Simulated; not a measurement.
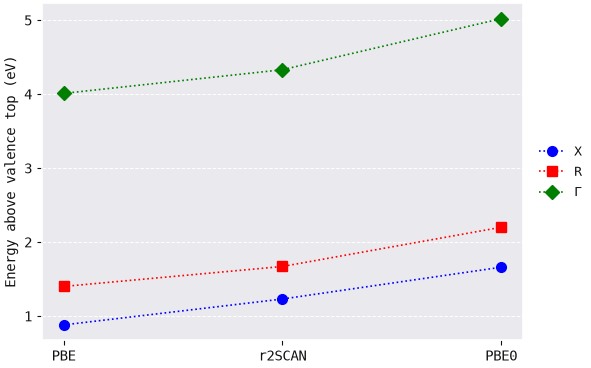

Lowest conduction level at each named k point, counted from the valence-band top at R, by several methods on one cell of CsCl-type CsAu, space group Pm-3m, 2 atoms in the cell, volume scaled by a factor 0.94; cubic a = 4.171 Å. All runs are without spin-orbit coupling and carry no moments.

| method | program | X (eV) | R (eV) | Γ (eV) |
| --- | --- | --- | --- | --- |
| PBE | LAPW | 0.88 | 1.40 | 4.01 |
| r2SCAN | LAPW | 1.23 | 1.67 | 4.33 |
| PBE0 | unnamed code | 1.66 | 2.20 | 5.02 |

**One method is left out: HSE06. Predict its row. It was run as: HSE06, built-in PAW, 4×4×4 k mesh, 420 eV cutoff, Fermi-Dirac smearing of 0.05 eV.**

HSE06 screens off the long-range part of PBE0's exact exchange, so it lies between PBE and PBE0, here 0.59 eV under PBE0 at X. HSE06 gives 1.07 eV at X, 1.60 eV at R and 4.37 eV at Γ, which is +0.19 eV from PBE at X.

**How do the methods rank at X?**

From low to high: PBE 0.88, HSE06 1.07, r2SCAN 1.23, PBE0 1.66 eV.

**Do the methods agree on which of these conduction levels is lowest?**

Yes: all put it at X.

Settings. PBE: all-electron LAPW, 6×6×6 k mesh, Fermi-Dirac smearing of 0.05 eV. r2SCAN: all-electron LAPW, 6×6×6 k mesh, Fermi-Dirac smearing of 0.05 eV. PBE0: built-in PAW, 4×4×4 k mesh, 420 eV cutoff, Fermi-Dirac smearing of 0.05 eV.

These are four of the 6 methods that were run on this cell. The runs come from different bases and meshes, which adds differences of its own. Spin-orbit coupling is left out, which matters for Au and Cs. LDA, GGA and most meta-GGA functionals understate gaps. HSE06 and PBE0: the k mesh is thin for exact exchange. HSE06 and PBE0: the PAW data sets were made with another functional.

Wall-clock times with 2 atoms in the input: r2SCAN single point, 9.5 s on one thread; HSE06 single point, 13 s on one NVIDIA H100 GPU, with 2 threads; PBE single point, 19 s on one thread; PBE0 single point, 29 s on one NVIDIA H100 GPU, with 2 threads. They ran on 1 to 2 threads of various AMD EPYC, Arm Neoverse and Intel Xeon processors, plus one NVIDIA H100 GPU for 2 of the runs. Each time covers all that its run computed. The hosts were shared with other jobs. The program was a development build.
